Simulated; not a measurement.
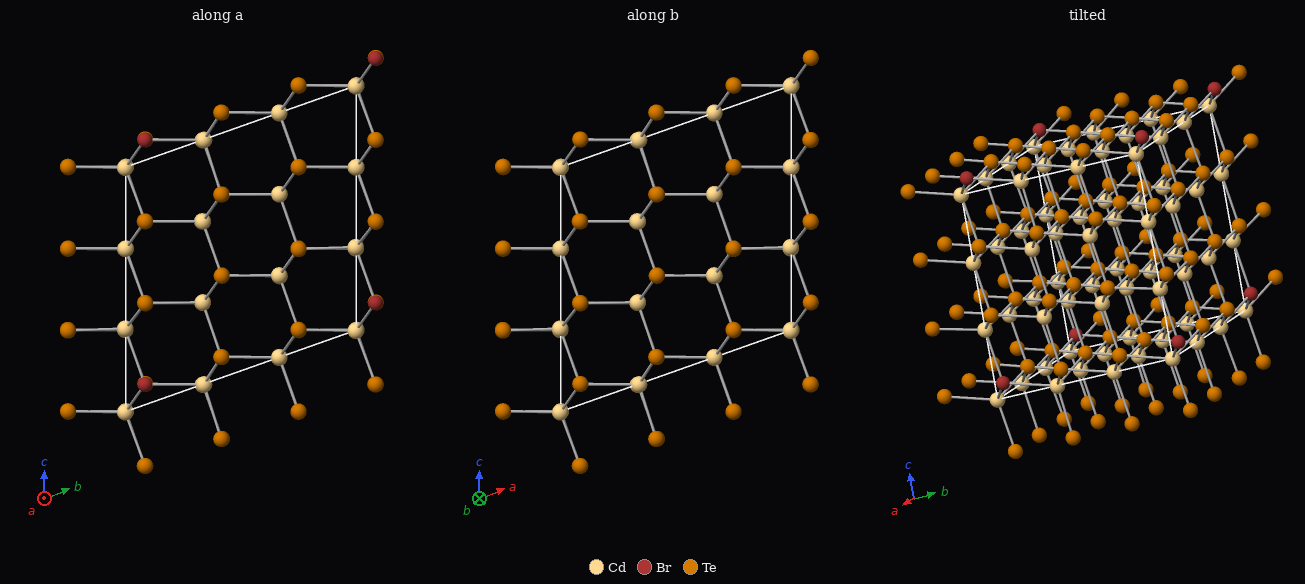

Ball-and-stick representation of a periodic structure, projected along the a axis, along the b axis and slightly off an axis. Atoms at the boundary of the simulation cell (the box) are drawn once for each face, edge or corner they touch. A few atoms beyond the faces are included.

Bonding distances used: Br–Cd up to 3.43 Å, Cd–Te up to 3.41 Å (cut-off distances).

The composition is Cd₂₇Te₂₆Br.

What surrounds each Br atom?

Four Cd in a tetrahedral arrangement.

Describe the environment of the Te atoms.

Each Te has four Cd in a tetrahedral arrangement.

How do the bonded atoms link up through the crystal?

The bonds build a three-dimensional framework.

It goes back to a structure as deposited in the Crystallography Open Database, repeated into a supercell with a point defect put in. The atoms were relaxed in a fixed cell with DFT, PBE, plane-wave PAW, scalar-relativistic, frozen cores.

At this level of theory the cell isn't at rest (compressed, at 8 GPa), so its distances can differ from those at equilibrium, the more so the softer the solid.

Cost: the run behind this (54 atoms in its input) needed 90 s (wall time) on 4 threads of AMD EPYC 9R45 (Zen 5), with a peak memory of 5.9 GiB. Launch command: `dft run input.yaml --threads 4 --pin off --max-ram 8192MiB --backend cpu --events-out ev --progress --plain --runs-dir out`. The host was shared, so the time is rough. The program was a development build.
